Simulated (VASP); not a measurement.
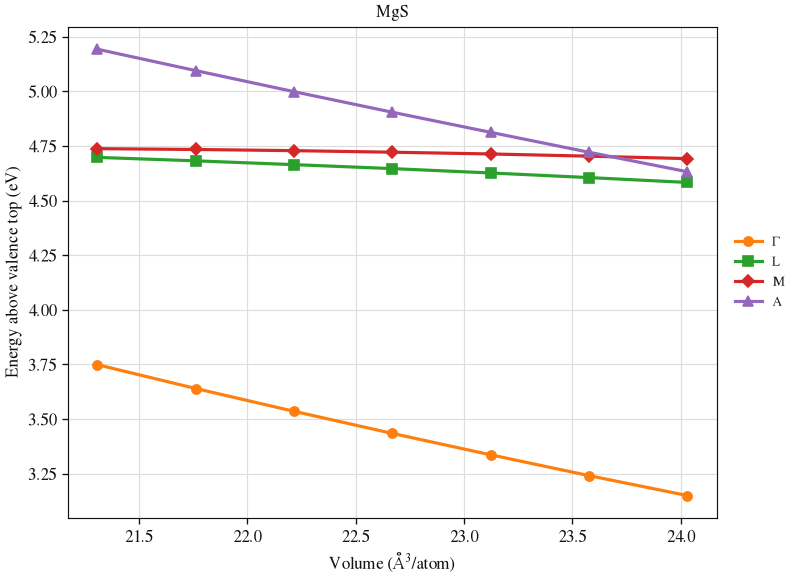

Lowest conduction level at each named k point, counted from the valence-band top at Γ.

System: wurtzite MgS, space group P6_3mc, 4 atoms in the cell. The cell is scaled at fixed shape and fractional positions. At 22.67 Å³/atom, a = 4.035 Å, c = 6.432 Å (hexagonal axes). Level of theory: PBE, VASP PAW PBE potentials, release 64 (S, Mg), no spin polarisation, no spin-orbit coupling, 8×8×4 k mesh, 520 eV cutoff, Fermi-Dirac smearing of 0.05 eV; code VASP 6.6.1.

### How does each level move from 21.31 Å³/atom to 24.03 Å³/atom?

Γ falls by 0.60 eV, L falls by 0.12 eV, M falls by 0.05 eV and A falls by 0.56 eV.

### Which of these conduction levels is lowest, and does that change?

The lowest is the one at Γ, over the whole range, so among these points the gap stays direct.

### What are the deformation potentials dE/d ln V?

Straight lines against ln V have slopes of −5.0 eV at Γ, −1.0 eV at L, −0.4 eV at M and −4.7 eV at A.

The values:
```
       volume  Γ (eV)  L (eV)  M (eV)  A (eV)  pressure (GPa)
21.31 Å³/atom    3.75    4.70    4.74    5.19             5.1
21.76 Å³/atom    3.64    4.68    4.73    5.10             3.6
22.22 Å³/atom    3.54    4.66    4.73    5.00             2.2
22.67 Å³/atom    3.43    4.65    4.72    4.90             0.9
23.12 Å³/atom    3.34    4.63    4.71    4.81            −0.2
23.58 Å³/atom    3.24    4.61    4.70    4.72            −1.2
24.03 Å³/atom    3.15    4.58    4.69    4.63            −2.2
```

LDA, GGA and most meta-GGA functionals understate gaps. The usual form of MgS is rocksalt.

Wall time of the runs with 4 atoms in the input: PBE single point, 55 s; PBE equation of state (6 runs), 46 to 75 s each. They ran on one MPI rank of Intel Xeon Platinum 8375C (Ice Lake). Launch command: `mpirun -np 1 vasp_std > vasp.out`. The times give a sense of scale, and aren't a controlled comparison. The hosts were shared with other jobs, which can slow a run.
